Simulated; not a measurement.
## Single-point calculation, with input and output: Pt31AsS32 (part 1 of 2)

System: Pt31AsS32 (defect cell, 64 atoms in the cell).
Method: DFT PBE, scalar-relativistic, plane waves, PAW, spin-polarised.

The structure derives from a Materials Project entry.

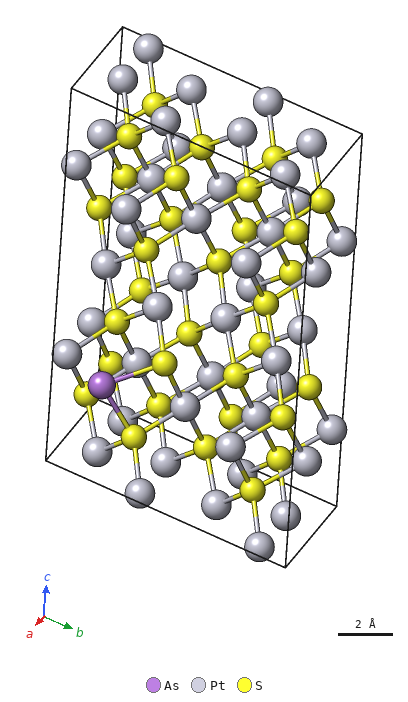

The structure (ball-and-stick view of the cell of the calculation, seen slightly off an axis). An atom can appear more than once, as a periodic image.

The input
```yaml
crystal:
  lattice:
    - [-6.988923, -6.988923, 0.0]
    - [6.988923, -6.988923, 0.0]
    - [0.0, 6.988923, 12.232588]
  atoms:
    - { symbol: As, position: [-0.0541525231, 0.195823195, 0.2499591776] }
    - { symbol: Pt, position: [0.761020303, 0.0109027189, 0.2499570783] }
    - { symbol: Pt, position: [0.0071025391, 0.2570992262, 0.7500058573] }
    - { symbol: Pt, position: [0.7427383564, -0.0071738251, 0.7490700908] }
    - { symbol: Pt, position: [0.0078214107, 0.7579023126, 0.7499558685] }
    - { symbol: Pt, position: [0.4935210211, 0.2453883425, 0.2499479612] }
    - { symbol: Pt, position: [0.7437212018, 0.4936995851, 0.7499524485] }
    - { symbol: Pt, position: [-0.0045191884, 0.7434009265, 0.2499506581] }
    - { symbol: Pt, position: [0.2531201369, 0.0078827377, 0.249961136] }
    - { symbol: Pt, position: [0.5078147194, 0.2578938771, 0.7499423508] }
    - { symbol: Pt, position: [0.7578716357, 0.5031081642, 0.2499569014] }
    - { symbol: Pt, position: [0.2437269862, -0.006294928, 0.7499617779] }
    - { symbol: Pt, position: [0.5070514998, 0.757048846, 0.7499068296] }
    - { symbol: Pt, position: [0.2436299925, 0.4937162139, 0.7508338988] }
    - { symbol: Pt, position: [0.4948028911, 0.7447806267, 0.2499580515] }
    - { symbol: Pt, position: [0.2584504644, 0.5083315179, 0.2499451134] }
    - { symbol: Pt, position: [0.8684594759, 0.3843007164, 0.5013331512] }
    - { symbol: Pt, position: [0.6308001791, 0.1194883512, 0.4998561956] }
    - { symbol: Pt, position: [0.8832731555, 0.3684826618, -0.0009871745] }
    - { symbol: Pt, position: [0.6171437831, 0.132967455, -0.0014163991] }
    - { symbol: Pt, position: [0.8828919701, 0.8670209221, -0.0014260592] }
    - { symbol: Pt, position: [0.3692977601, 0.3840671215, 0.5008890588] }
    - { symbol: Pt, position: [0.6195562631, 0.6308347604, 3.82217e-05] }
    - { symbol: Pt, position: [0.8694264555, 0.8807059248, 0.4998707535] }
    - { symbol: Pt, position: [0.1342293244, 0.1183398364, 0.5013413937] }
    - { symbol: Pt, position: [0.3823415819, 0.3688748514, -5.67605e-05] }
    - { symbol: Pt, position: [0.6322958498, 0.6188240269, 0.4999621077] }
    - { symbol: Pt, position: [0.1183989864, 0.1331785893, -0.0009902149] }
    - { symbol: Pt, position: [0.3809409832, 0.8696260501, 4.88013e-05] }
    - { symbol: Pt, position: [0.1189789974, 0.6324238261, -3.93955e-05] }
    - { symbol: Pt, position: [0.3689135151, 0.88236194, 0.4999477926] }
    - { symbol: Pt, position: [0.1341619788, 0.6193737019, 0.5008865751] }
    - { symbol: S, position: [0.6864454516, 0.1898170247, 0.3759778047] }
    - { symbol: S, position: [0.9383723689, 0.4385076429, 0.8747718417] }
    - { symbol: S, position: [0.6882886792, 0.1877903117, 0.873929913] }
    - { symbol: S, position: [0.9379899803, 0.4418778484, 0.3777541017] }
    - { symbol: S, position: [0.6876360689, 0.6877481898, 0.8750017462] }
    - { symbol: S, position: [0.9398145364, 0.9362477883, 0.3759805787] }
    - { symbol: S, position: [0.1917941776, 0.1879061843, 0.3777608384] }
    - { symbol: S, position: [0.4383849447, 0.4378158913, 0.8751532351] }
    - { symbol: S, position: [0.6883713831, 0.686532434, 0.3744755671] }
    - { symbol: S, position: [0.9376297092, 0.9382823652, 0.8739331821] }
    - { symbol: S, position: [0.1884283976, 0.1882737863, 0.8747622287] }
    - { symbol: S, position: [0.4380920882, 0.4387684659, 0.3751542237] }
    - { symbol: S, position: [0.1878329398, 0.6885348186, 0.8751651651] }
    - { symbol: S, position: [0.436624302, 0.9384339727, 0.374462189] }
    - { symbol: S, position: [0.1889446503, 0.688060892, 0.3751453201] }
    - { symbol: S, position: [0.4378605139, 0.9377111268, 0.8750235088] }
    - { symbol: S, position: [0.5604650649, 0.0638274309, 0.1239259015] }
    - { symbol: S, position: [0.812754241, 0.3125987057, 0.6248937136] }
    - { symbol: S, position: [0.5625755157, 0.0632760927, 0.6247343294] }
    - { symbol: S, position: [0.8102372342, 0.3141218088, 0.1221521761] }
    - { symbol: S, position: [0.5635738929, 0.5634272412, 0.6251513178] }
    - { symbol: S, position: [0.8138330449, 0.8102697213, 0.1239258142] }
    - { symbol: S, position: [0.0640413319, 0.0601504274, 0.1221500635] }
    - { symbol: S, position: [0.3136059474, 0.3142526719, 0.6259686842] }
    - { symbol: S, position: [0.5638957188, 0.5620645398, 0.1254396154] }
    - { symbol: S, position: [0.81313483, 0.8125666634, 0.6247472231] }
    - { symbol: S, position: [0.0625450876, 0.0626642234, 0.6249134457] }
    - { symbol: S, position: [0.3129335334, 0.313601307, 0.1247381172] }
    - { symbol: S, position: [0.0642703433, 0.5637760337, 0.6259738382] }
    - { symbol: S, position: [0.3121666496, 0.8139781428, 0.1254555348] }
    - { symbol: S, position: [0.0637840224, 0.5629153249, 0.1247504082] }
    - { symbol: S, position: [0.3135109271, 0.8136396492, 0.6251403031] }
magnetization:
  spin_polarized: true
basis:
  ecutwfc: 420
  fft_grid_basis: typed
kpoints:
  mp_grid: { grid: [1, 1, 1] }
hamiltonian:
  xc: pbe
  pseudopotentials: { kind: paw }
scf:
  occupations: { method: gaussian, width: 0.05 }
  n_extra_bands: 23
output:
  forces: true
  stress: false
  eigenvalues: true
  bader: false
  write_density: false
  volumetric_format: npy
  populations: true
  band_densities:
    - { e_range: [-0.25, 0.25] }
    - { e_range: [-1.2, 0.0] }
    - { e_range: [0.0, 1.2] }
    - { e_range: [-0.03, 0.03] }
    - { e_range: [0.22, 0.28] }
    - { e_range: [-1.06, -0.5] }
    - { e_range: [0.63, 1.66] }
  dos:
    e_range: [-30, 8]
    de: 0.02
    method: { smearing: { sigma: 0.03, scheme: gaussian } }
    projected: { site_lists: { As: [As], Pt: [Pt], S: [S] } }
checkpoint:
  read: start.run
  write: ck
  compress: false
  write_wavefunctions: false
  write_every: 100000
```

Run as:
```bash
dft run input.yaml --threads 8 --pin off --max-ram 16384MiB --backend cpu --events-out ev --progress --plain --runs-dir out
```

Log
```
Warning: checkpoint.read: spin seed differs: saved 167713017855…, current ec00cef56297…; the loaded state replaces the seed-built initial guess (but the starting_ns of a DFT+U solve that opens without the state's occupation matrices), so the run may converge into the producing seed's basin, or, where the symmetry group that follows from this deck's starting moments and starting_ns does not hold the saved magnetisation, lose that magnetisation at its first build. Where atoms have moved since the state was saved, this difference can also decide whether moments are moved with them. A self-consistent run of this deck without the state starts from its starting moments and, under a DFT+U term, its starting_ns
scf.n_extra_bands = 23 over 383 filled bands (N_el = 765.0): the run solves 406 bands
Engine: dft, aarch64-unknown-linux-gnu
Pseudopotentials: kind: paw
Pseudopotential: As, paw, valence charge 15, recommended cutoff 420 eV (normal), As.paw
Pseudopotential: Pt, paw, valence charge 18, recommended cutoff 420 eV (normal), Pt.paw
Pseudopotential: S, paw, valence charge 6, recommended cutoff 420 eV (normal), S.paw
Functional definition: PBE
  parameter kappa = 0.804
  parameter beta = 0.06672455060314922
  exchange = pbe_x(kappa = kappa, mu = beta*pi^2/3)
  correlation = pbe_c(beta = beta)
Crystal: 64 atoms, lattice volume = 1195.003 Å³
Basis set: ecut = 420 eV, 23349 PW (Γ), exchange–correlation on 144×144×192 points (8 copies of the dense FFT grid, shifted against one another)
Bands: 406, of which v1, the nominal top of the filled ones, is band 383 counted from 1 (382 counted from 0)
Symmetry: 1 space group operations
Space group: P1 (ITA 1), of the structure as read, at distance tolerance 1.1e-4 Å
k-points: 1
Non-local potential: As, projectors of the file, l = 0: 2, l = 1: 2, l = 2: 3, l = 3: 1
Non-local potential: Pt, projectors of the file, l = 0: 3, l = 1: 2, l = 2: 2, l = 3: 1
Non-local potential: S, projectors of the file, l = 0: 2, l = 1: 2, l = 2: 2
PAW form: soft (Blöchl's): semilocal exchange-correlation on the pseudo side does not see the compensation charge
PAW one-centre angular grid: As, 590 points (default); XC on 64 Gauss nodes
PAW one-centre angular grid: Pt, 590 points (default); XC on 64 Gauss nodes
PAW one-centre angular grid: S, 110 points (default); XC on 64 Gauss nodes
Initial density: read from a saved state, or passed on in memory by an earlier SCF of this step, an earlier step, the calling program or the single point that the run made first
Stability of the state it starts from, as read at its close in the collinear treatment: not read negative (Ritz values of 1 − χ₀K, real part plus size of imaginary part, from 0.96 to 0.97, by its mixing steps under no symmetry); its run was given moments
Initial wavefunctions: pseudopotential atomic-orbital guess
Functional: x = pbe(κ = 0.804, μ = 0.2195149727645171), c = pbe(β = 0.06672455060314922)
iter 1 solved again at ethr=1.23e-7 eV; its pass at ethr=3.10e-3 eV (dr2=9.37e-4 eV) is discarded
SCF iter   1: F=—  HF=-421960.367759 eV  |F-HF|=—  |Δ(HF+E_count)|=         —  Δρ=3.96e-7 (↑3.96e-7 ↓3.90e-7)  dr2=1.04e-8  dr2_m=1.06e-10  M=0.000 μB ∫|m|=0.000 μB  β_m=0.30  ethr=1.23e-7  ⟨swp⟩=4.0  Hψ=5534  notcnv=0
eigensolver tolerance schedule: the retry pair's looser diagonalisation over-reported the residual by 89953.66 of it (diagonalisation noise at an unbounded share of the residual, at the tolerance the schedule requests for it); recorded, not acted on — ethr = c·dr2/N_el stays at c = 1.0e-1
preconditioner: auto → Kerker (q_TF=auto, 2.533 Å⁻¹)  [metal: Δε(μ)=0.000 eV  Ē_g=6.477 eV  σ=0.050 eV  W_gap=0.00  n_scr=308 (ndim 8)  ℏωp=24.2 eV  f_vac=0.016  D(μ)=22.57/eV (n_scr^D=114)]
spin=Collinear: Kerker preconditioning applied to the charge; magnetization (m = ρ↑ − ρ↓) channel mixes plain (no charge-response kernel on spin).
SCF iter   2: F=—  HF=-421960.370296 eV  |F-HF|=—  |Δ(HF+E_count)|=   2.54e-3  Δρ=2.23e-7 (↑2.23e-7 ↓2.18e-7)  dr2=4.41e-9  dr2_m=6.20e-11  M=0.000 μB ∫|m|=0.000 μB  β_m=0.42  ethr=1.36e-12  ⟨swp⟩=6.0  Hψ=3528  notcnv=0
SCF iter   3: F=-421960.370296 eV  HF=-421960.370296 eV  |F-HF|=2.33e-10  |Δ(HF+E_count)|=  5.82e-10  Δρ=1.32e-7 (↑1.31e-7 ↓1.32e-7)  dr2=1.92e-9  dr2_m=4.00e-11  M=0.000 μB ∫|m|=0.000 μB  ethr=1.00e-12  ⟨swp⟩=1.0  Hψ=2060  notcnv=0
SCF 1 converged in 3 iterations: F = -421960.370296 eV  dr2 = 1.92e-9
  greatest PAW one-centre occupation: 1.000 electrons in one spin orbital (limit 2), on the Pt atom at site 1 (counted from 0), in its partial waves of l = 0
NSCF: frozen V_eff on 1 k-points
SCF converged after 3 iterations
Magnetization: 0.0001 μB (382.5000 up, 382.5000 down)
Absolute magnetization: 0.0001 μB (∫|ρ↑−ρ↓|, with the PAW one-centre terms)
Spin contamination: 0.0000 ħ² per cell (⟨S²⟩ above its minimum at these occupations)
Per-site moments (μB) at R_I (Å): [(-3.0877476530163447e-7, 1.0259092932067304), (2.6101792567255076e-6, 0.9706938528394098), (1.410345496859292e-6, 0.9579114621572998), (2.123074873559842e-6, 0.9570809913369294), (1.5966537390185304e-6, 0.9564350155538678), (1.3843010415557977e-6, 0.9565661543055975), (2.2132632975678308e-6, 0.9577195625288047), (1.3808306153181174e-6, 0.9565329012001177), (1.5053070852909215e-6, 0.9490387853545446), (1.595022363053083e-6, 0.9564243610525249), (1.503739865736597e-6, 0.9490134054242124), (2.2117580532563985e-6, 0.9577117331188811), (1.411374618352844e-6, 0.9579076660147572), (2.121035447021675e-6, 0.9570812362447256), (2.7630078307847856e-6, 0.9606058840014653), (1.5247476829107363e-6, 0.9577195232581484), (1.4883925772522613e-6, 0.9551668462553442), (1.909069613211933e-6, 0.9546534148774352), (1.5857823581730932e-6, 0.9542879385961863), (1.4878286401576975e-6, 0.9551145937910992), (1.4880568435746795e-6, 0.9551950220281477), (1.5896648286298043e-6, 0.9542488719437261), (1.9083802531352073e-6, 0.9546428692508684), (1.9072332463803881e-6, 0.9546432026492754), (1.4879889743734816e-6, 0.9552315094855173), (1.8521677989119374e-6, 0.9568043869876738), (1.8525661095843257e-6, 0.9567950209043813), (1.5891207031609212e-6, 0.9542683594912403), (1.9100016709455393e-6, 0.9546397248915713), (1.8507938699252988e-6, 0.9568460838381262), (1.8548516046521571e-6, 0.9568344806299778), (1.5873034900275353e-6, 0.9542638905423634), (1.7876844860449246e-7, 0.9546534148774352), (1.4243345718514092e-7, 0.9548257315135554), (1.6875773550630124e-7, 0.9564609508590246), (7.205182006268116e-7, 0.9490134054242124), (1.4162482083091768e-7, 0.9562222137219814), (1.8026478812288027e-7, 0.9546432026492754), (7.187474732127863e-7, 0.9490387853545446), (1.728897398983155e-7, 0.9564745797447785), (1.9865300126261494e-7, 0.958380230968635), (1.7062181299689071e-7, 0.9564350155538678), (1.4291779870577355e-7, 0.9548637689314134), (9.738838569561204e-8, 0.9565661543055975), (1.7350995358161092e-7, 0.956510251834619), (2.0039897355083003e-7, 0.9583732521453524), (9.77335952802075e-8, 0.9565368365584828), (1.4097125840329468e-7, 0.9562313058984788), (1.8160842329078392e-7, 0.9546397248915713), (1.400875598321757e-7, 0.9562106317147988), (1.7336280575972306e-7, 0.9564902373295855), (7.21799145950732e-7, 0.9490389392851464), (1.4330580113284385e-7, 0.9549140865438565), (1.799777989905796e-7, 0.9546428692508684), (7.185476580764851e-7, 0.9490635195363097), (1.6911853696466857e-7, 0.9564243610525249), (1.98890352157124e-7, 0.9583635057279074), (1.7484443045743477e-7, 0.9564509445243262), (1.3854979530885556e-7, 0.9561717630166172), (9.712536426030559e-8, 0.9565695356023513), (1.706795657583075e-7, 0.956446928243727), (1.9899342014380748e-7, 0.9583575743238615), (9.776915189933719e-8, 0.9565329012001177), (1.4340497175787225e-7, 0.9548581105776122)]
Free energy (F): -421960.370296 eV
Harris-Foulkes:  -421960.370296 eV  (|F-HF|=2.33e-10)
Internal energy: -421960.342086 eV  (E = F + TS)
E sigma→0 (E₀):  -421960.356191 eV
Entropy (-TS):   -0.028209 eV (-0.441 meV/atom)
Fermi energy:    12.752183 eV
```

The run behind this (64 atoms in its input, 3 SCF iterations) took 2.5 min of wall time on 8 threads of Arm Neoverse V2, with a peak memory of 5.4 GiB. The host was shared, and the program was a development build.
